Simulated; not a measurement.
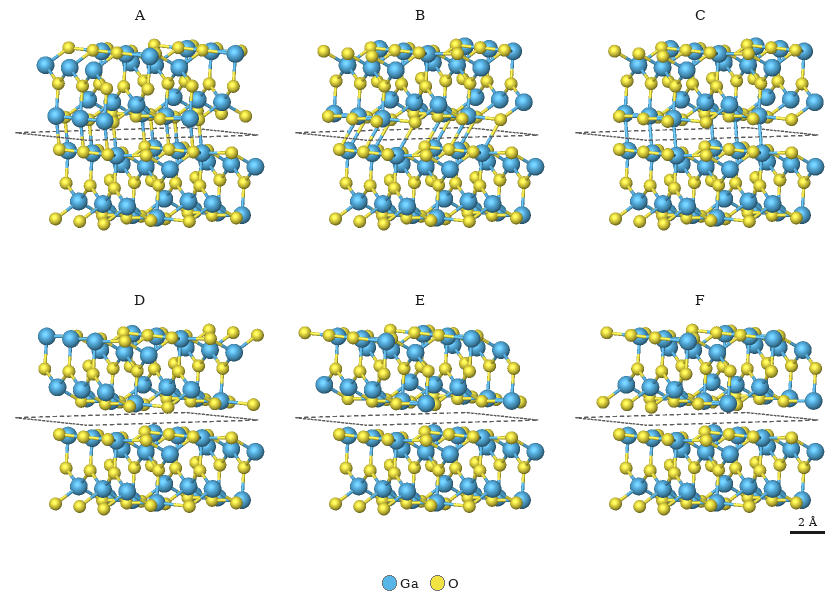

Frames of a one-coordinate scan of crystalline Ga$_{2}$O$_{3}$ (C2/m). A ball-and-stick model of the layers on both sides of the dashed plane, seen from the side, nearly along that plane.

The calculation used DFT PBE, scalar-relativistic, plane waves, PAW. (plane-wave cutoff 420 eV; k-point mesh 5 × 9 × 3; occupations gaussian; smearing width 0.05 eV; no spin polarisation). Energies (free energies at the smearing named) are counted from the relaxed crystal.

**Which coordinate changes from frame to frame?**

The crystal above a cut along the (1 0 0) plane of the conventional cell (between a plane of Ga/O below and one of Ga/O above, 1.85 Å apart) is slid rigidly by fractions of an in-plane lattice vector 6.64 Å long (a generalised stacking fault). In the frames the slip is 0.00 (A), 0.20 (B), 0.30 (C), 0.50 (D), 0.60 (E), 0.80 (F). One cut stands in each cell, which starts 12.1 Å high; nothing is relaxed, and the dashed outline marks the cut. Their energies are 0 mJ/m², 3250 mJ/m², 4640 mJ/m², 2822 mJ/m², 3095 mJ/m², 2933 mJ/m².

Timing: 9 of the runs behind this (PBE single point; inputs of 20 atoms) took 48 s to 2.4 min of wall time each (median 1.7 min), on 2 threads of Intel Xeon at 2.5 GHz (Skylake/Cascade Lake). The hosts were shared with other jobs. The program was a development build.
